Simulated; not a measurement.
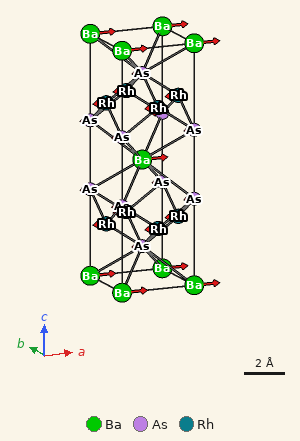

Lattice vibrations of a crystal of BaAs₂Rh₂, space group I4/mmm (No. 139), at the zone centre. The optical levels lie at 84 (×2), 101, 135 (×2), 159, 233 (×2), 235, 241, 258 (×2) cm⁻¹. One mode is drawn. Displacements are drawn as red arrows; their common scale and sign are arbitrary. A ball-and-stick model of the conventional cell (2 times the calculation's cell), seen slightly off an axis. Lengths and directions refer to the drawn axes.

All numbers below come from an electronic-structure code, DFT LDA, scalar-relativistic, plane waves, PAW. (plane-wave cutoff 420 eV; k-point mesh 12 × 12 × 12; occupations fermi dirac; smearing width 0.15 eV; no spin polarisation)

The frequencies depend somewhat on the k-mesh and the smearing.

Which of these frequencies is the drawn mode's?

Answer. The level at 84 cm⁻¹. This is the E_u mode (doubly degenerate; one member of the set is drawn), the lowest optical level, infrared-active by symmetry. The Ba sublattice moves against the Rh and As sublattices, along a; the kinetic energy is shared as Ba 72 %, Rh 21 %, As 7 %. The crystal is a metal, so free carriers screen the infrared response.

Timing: the LDA phonon run behind this needed 22 min of wall time on 2 threads of Intel Xeon at 2.5 GHz (Skylake/Cascade Lake), with a peak memory of 4 GiB. Command: `dft run input.yaml --threads 2 --pin off --max-ram 6144MiB --backend cpu --events-out ev --progress --plain --runs-dir out`. The host was shared, so the time is rough. The program was a development build.
